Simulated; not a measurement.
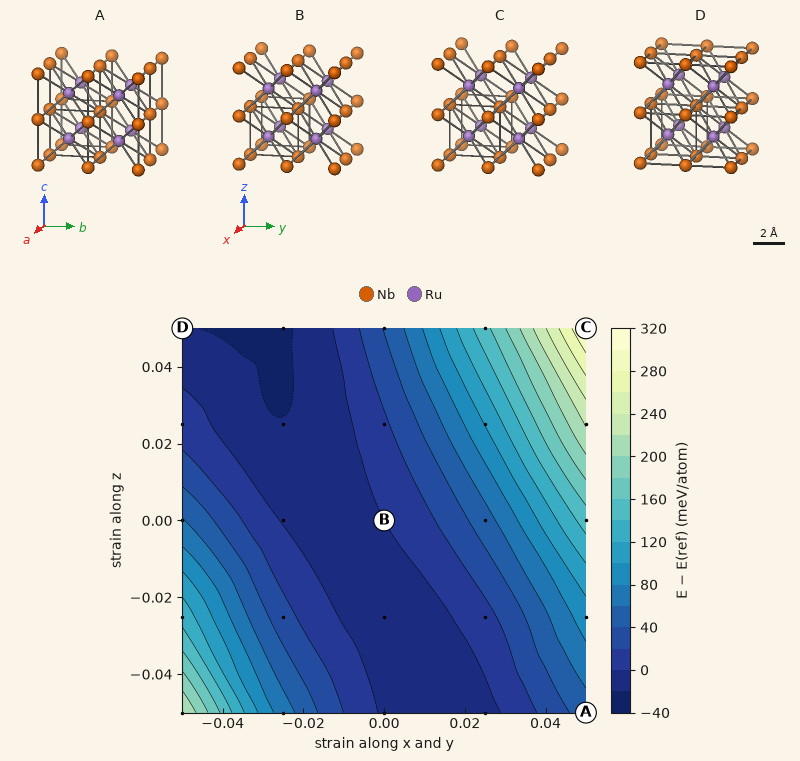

A crystal of NbRu (Pm-3m): the cell is strained equally along x and y and separately along z, with the atoms kept at their fractional coordinates. x, y and z are the Cartesian axes of the input. The map is interpolated between the computed points (dots). The lettered frames are marked on it. Style: ball-and-stick. Shown: the cell of the calculation, repeated 2 × 2 × 2 with one cell outlined, slightly off an axis.

Computed with DFT r2SCAN, scalar-relativistic, plane waves, PAW. Settings: plane-wave cutoff 500 eV; k-point mesh 16 × 16 × 16; occupations gaussian; smearing width 0.15 eV; no spin polarisation. Energies (free energies at the smearing named) are counted from the cell as listed in its source, which wasn't relaxed.

Describe the energy landscape.

Answer. In pairs of (strain along x and y; strain along z): the lowest computed point lies at (−0.025, 0.050) (−22 meV/atom), the highest at (0.050, 0.050) (301 meV/atom). It lies on the edge of the grid, so the true minimum may be outside the range scanned. The pressure runs from −29.0 GPa at (0.050, 0.050) to 42.3 GPa at (−0.050, −0.050). The frames lie at A (0.050, −0.050): 49 meV/atom, B (0.000, 0.000): 0 meV/atom, C (0.050, 0.050): 301 meV/atom, D (−0.050, 0.050): −19 meV/atom.

Cost: 25 of the runs behind this (r2SCAN single point; inputs of 2 atoms) needed 4.8 to 18 s of wall time each (median 13 s), on one thread of Arm Neoverse V1 or Intel Xeon 6975P-C (Granite Rapids). Launch command: `dft run input.yaml --threads 1 --pin off --max-ram 2560MiB --backend cpu --events-out ev --progress --plain --runs-dir out`. The hosts were shared, so the times are rough. The program was a development build.
